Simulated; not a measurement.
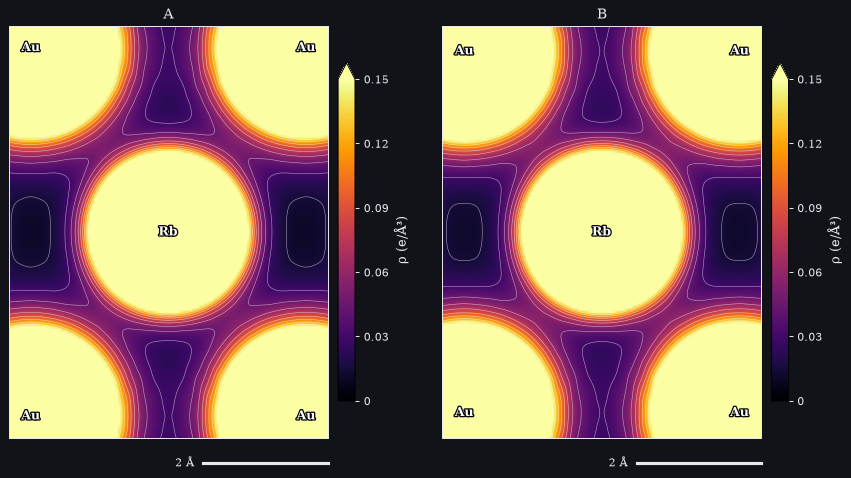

RbAu. The valence electron density of two cells that differ in size and shape, on the (011) plane of each (indices in the axes of the calculation cell), at one length scale and on one colour scale; one has 36.9 and the other 38.5 Å³ an atom.

Space group P4/mmm.

These are results of DFT r2SCAN, scalar-relativistic, plane waves, PAW, not measurements.

Core electrons are frozen (PAW), and the valence fields are smoothed inside the atomic spheres.

**Which is the denser cell? Describe the effect of the change.**

Panel B is the smaller cell, by 4 % in volume. From the larger cell to the smaller, the shortest Rb–Au contact goes from 3.70 to 3.65 Å, and the density at its midpoint from 0.06 to 0.06 e/Å³; the pressure goes from −1.5 to −1.1 GPa; the Kohn–Sham gap goes from 0.56 eV to 0.29 eV.

Timing: two timed runs behind this (r2SCAN single point; inputs of 2 atoms) took 18 s of wall time each, on one thread of Arm Neoverse V2. The hosts were shared, so the times are rough. The program was a development build.
